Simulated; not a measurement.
# A series of single points on ZrSi2

System: ZrSi2 (6 atoms in the cell).
Method: DFT PBE, scalar-relativistic, plane waves, PAW, no spin polarisation.

The 5 runs differ only in the geometry, by a strain of the cell at fixed fractional positions. Against run 3, the strain is εzz = η. The structure derives from an entry of the Crystallography Open Database.

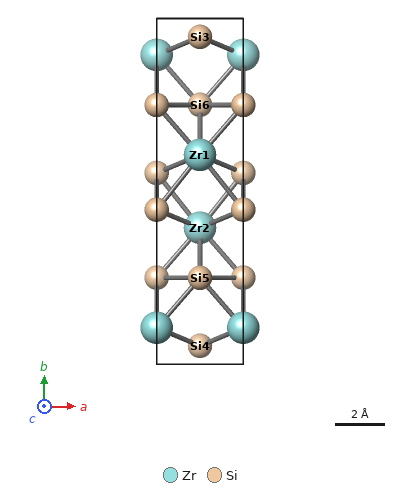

Figure 1. The structure of run 3 (ball-and-stick view of the cell 2 times as large as that of the calculation, set on its symmetry axes, along the c axis; atoms are numbered from 1 in the order of the input). An atom can appear more than once, as a periodic image.

### Input of run 3
```yaml
crystal:
  lattice:
    - [1.797012624, -7.1721927433, 0.0]
    - [1.797012624, 7.1721927433, 0.0]
    - [0.0, 0.0, 3.6790720032]
  atoms:
    - { symbol: Zr, position: [0.8946665379, 0.1053334621, 0.75] }
    - { symbol: Zr, position: [0.1053334621, 0.8946665379, 0.25] }
    - { symbol: Si, position: [0.5530999448, 0.4469000552, 0.75] }
    - { symbol: Si, position: [0.4469000552, 0.5530999448, 0.25] }
    - { symbol: Si, position: [0.2503123054, 0.7496876946, 0.75] }
    - { symbol: Si, position: [0.7496876946, 0.2503123054, 0.25] }
basis:
  ecutwfc: 420
kpoints:
  mp_grid: { grid: [14, 14, 14] }
hamiltonian:
  xc: pbe
scf:
  occupations: { method: gaussian, width: 0.15 }
output:
  forces: true
  stress: true
  eigenvalues: true
```

Command:
```bash
dft run input.yaml --threads 2 --pin off --max-ram 5120MiB --backend cpu --events-out ev --progress --plain --runs-dir out
```

Run 2 differs from it as follows:
```diff
-    - [0.0, 0.0, 3.6790720032]
+    - [0.0, 0.0, 3.6238859232]
```

### Results, with one run withheld

| run | strain parameter η (%) | free energy per atom, from the lowest run given (meV) | pressure (GPa) |
| --- | --- | --- | --- |
| 1 | −3.0000 | 35.44 | 14.48 |
| 2 | −1.5000 | ? | ? |
| 3 | 0.0000 | 4.30 | 8.60 |
| 4 | 1.5000 | 0.00 | 6.07 |
| 5 | 3.0000 | 2.22 | 3.79 |

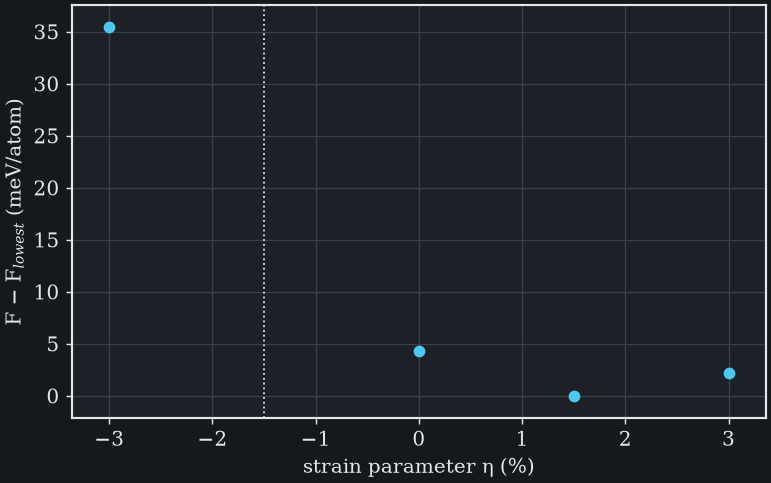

Figure 2. Free energy per atom of the runs given; the dotted line marks run 2.

Estimate the energy of run 2 from the others.

A quadratic polynomial in the coordinate, fitted to the 4 runs given, misses them by at most 0.22 meV per atom. With x = η − 0.3750, it reads F = 2.618 − 4.3191 x + 1.5994 x² (meV per atom). At run 2 it gives 16.34 meV per atom, and the run itself gives 15.87. The fit has its minimum at η = 1.7252 %.

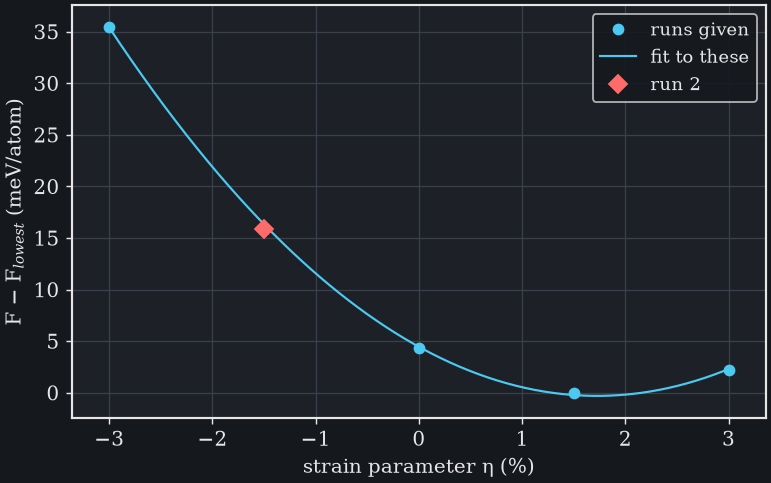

Figure 3. The fit and the withheld run.

### Output, shortened to warnings, some set-up lines, iterations and results (run 2)
```
Basis set: ecut = 420 eV, 1817 PW (Γ), FFT grids on a1+a2, a2, a3, exchange–correlation on 50×100×50 points (8 copies of the dense FFT grid, shifted against one another)
Symmetry: 8 space group operations
k-points: 456 of 2744
Initial density: superposition of atomic densities (neutral atoms: chi_scale 0, normalization atom), corrected by the library's trained network
[...]
SCF iter   1: F=—  HF=-10914.658923 eV  |F-HF|=—  |Δ(HF+E_count)|=         —  Δρ=3.20e-3  dr2=1.40e-2  ethr=1.77e-3  ⟨swp⟩=5.9  Hψ=58946  notcnv=0
SCF iter   2: F=—  HF=-10914.658381 eV  |F-HF|=—  |Δ(HF+E_count)|=   5.42e-4  Δρ=1.67e-3  dr2=3.66e-3  ethr=3.50e-5  ⟨swp⟩=1.4  Hψ=16176  notcnv=0
SCF iter   3: F=—  HF=-10914.658471 eV  |F-HF|=—  |Δ(HF+E_count)|=   8.96e-5  Δρ=3.47e-4  dr2=1.92e-4  ethr=9.16e-6  ⟨swp⟩=2.4  Hψ=15256  notcnv=0
SCF iter   4: F=—  HF=-10914.658453 eV  |F-HF|=—  |Δ(HF+E_count)|=   1.79e-5  Δρ=6.82e-5  dr2=8.41e-6  ethr=4.81e-7  ⟨swp⟩=2.5  Hψ=18187  notcnv=0
SCF iter   5: F=—  HF=-10914.658447 eV  |F-HF|=—  |Δ(HF+E_count)|=   5.90e-6  Δρ=1.90e-5  dr2=3.30e-7  ethr=2.10e-8  ⟨swp⟩=2.3  Hψ=18021  notcnv=0
SCF iter   6: F=-10914.658447 eV  HF=-10914.658447 eV  |F-HF|=2.95e-9  |Δ(HF+E_count)|=   1.45e-8  Δρ=2.74e-6  dr2=9.77e-9  ethr=2.50e-10  ⟨swp⟩=8.1  Hψ=51999  notcnv=0
SCF 1 converged in 6 iterations: F = -10914.658447 eV  dr2 = 9.77e-9
SCF converged after 6 iterations
Free energy (F): -10914.658447 eV
Harris-Foulkes:  -10914.658447 eV  (|F-HF|=2.95e-9)
Internal energy: -10914.646387 eV  (E = F + TS)
E sigma→0 (E₀):  -10914.652417 eV
Entropy (-TS):   -0.012060 eV (-2.010 meV/atom)
Fermi energy:    13.748334 eV
--- Per-component energies (eV) ---
  E_band       = -81.175229
  E_kinetic    = 847.752113
  E_local      = -1456.516534  (includes V_loc(G=0)·N_el)
  E_nonlocal   = 263.139538
  E_hartree    = 509.064369
  E_xc         = -554.354780
  E_vxc        = -582.798510  (∫ρ·V_xc dr)
  E_paw        = -7959.466924  (= ΣΔE_a)
  E_vpaw       = -170.878570  (= ΣTr[D̂ρ^β])
  E_aug_tail   = 0.000075  (compensation charges beyond the density's cutoff)
  E_ewald      = -2564.264244
  E_smearing   = -0.012060  (= −TS)
  E_closure    = -0.000000  (closes the sum)
  Σ components = -10914.658447   (vs F -10914.658447, Δ=0.00e0)
--- Forces (eV/Å), atoms counted from 1 ---
  atom   1  Zr     0.00000000    -0.23810845     0.00000000
  atom   2  Zr     0.00000000     0.23810845     0.00000000
  atom   3  Si     0.00000000    -0.21767320     0.00000000
  atom   4  Si     0.00000000     0.21767320     0.00000000
  atom   5  Si     0.00000000     0.07856245     0.00000000
  atom   6  Si     0.00000000    -0.07856245     0.00000000
  max |Σ_I F_I| component: 0.00e0 eV/Å
--- Stress (GPa, compression-positive) ---
       12.325534       0.000000       0.000000
        0.000000      11.434634       0.000000
        0.000000       0.000000      10.442840
  P = ⅓ Tr σ = 11.4010 GPa (114.010 kbar)
```

Run times: 5 timed runs behind this (PBE single point; inputs of 6 atoms) needed 54 to 63 s of wall time each (median 62 s), on 2 threads of Intel Xeon at 2.5 GHz (Skylake/Cascade Lake). The hosts were shared, and the program was a development build.
